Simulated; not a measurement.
Here is a crystal structure:

```
CELL_PARAMETERS angstrom
6.27009 0.00000 0.00000
0.00000 6.27009 0.00000
0.00000 0.00000 6.27009
ATOMIC_POSITIONS crystal
In 0.00000 0.00000 0.00000
As 0.25000 0.25000 0.25000
In 0.00000 0.50000 0.50000
As 0.25000 0.75000 0.75000
In 0.50000 0.00000 0.50000
As 0.75000 0.25000 0.75000
In 0.50000 0.50000 0.00000
As 0.75000 0.75000 0.25000
```

Question: Summarise the structure in words.

Answer: Its composition is InAs. Space group: F-43m (No. 216). Lattice: face-centred cubic. Prototype: zinc blende (sphalerite type). With Z = 4, the cell contains 4 In, 4 As. The polyhedra are InAs4 tetrahedra; they share corners. Each In atom has four As in a tetrahedral arrangement at 2.72 Å around it. Each As atom has four In in a tetrahedral arrangement at 2.72 Å around it. The bonds build a three-dimensional framework.

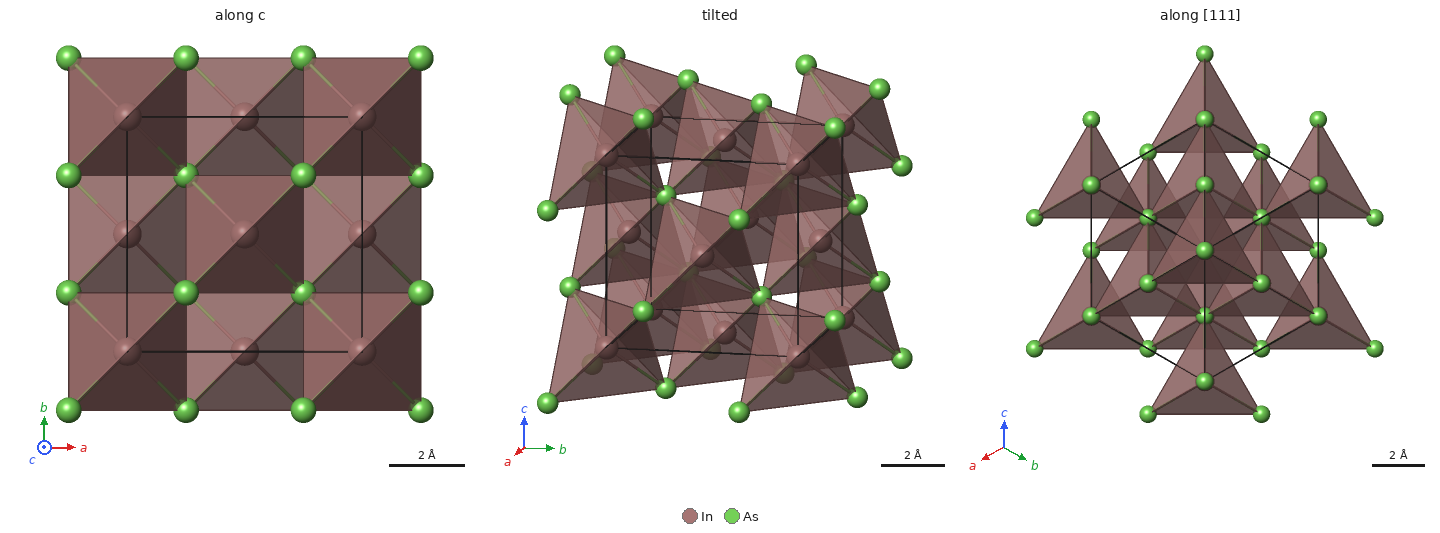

We look at a polyhedral model of the crystal along the c axis, slightly off an axis and along [111]. The conventional unit cell is drawn as a box. Some atoms of the next cells are drawn as well.

The initial geometry was a structure as deposited in the Crystallography Open Database. The cell was then strained or its atoms displaced on purpose. A calculation with the program used it as input.

At this level of theory the run's own cell isn't at rest (stretched, at -4 GPa), so its distances can differ from those at equilibrium, the more so the softer the solid.

The PBEsol single point behind this (2 atoms in its input) took 8.5 s (wall time) on 2 threads of virtual AMD Turin (Zen 5), with a peak memory of 0.56 GiB. Launch command: `dft run input.yaml --threads 2 --pin off --max-ram 5120MiB --backend cpu --events-out ev --progress --plain --runs-dir out`. The host was shared, and the program was a development build.
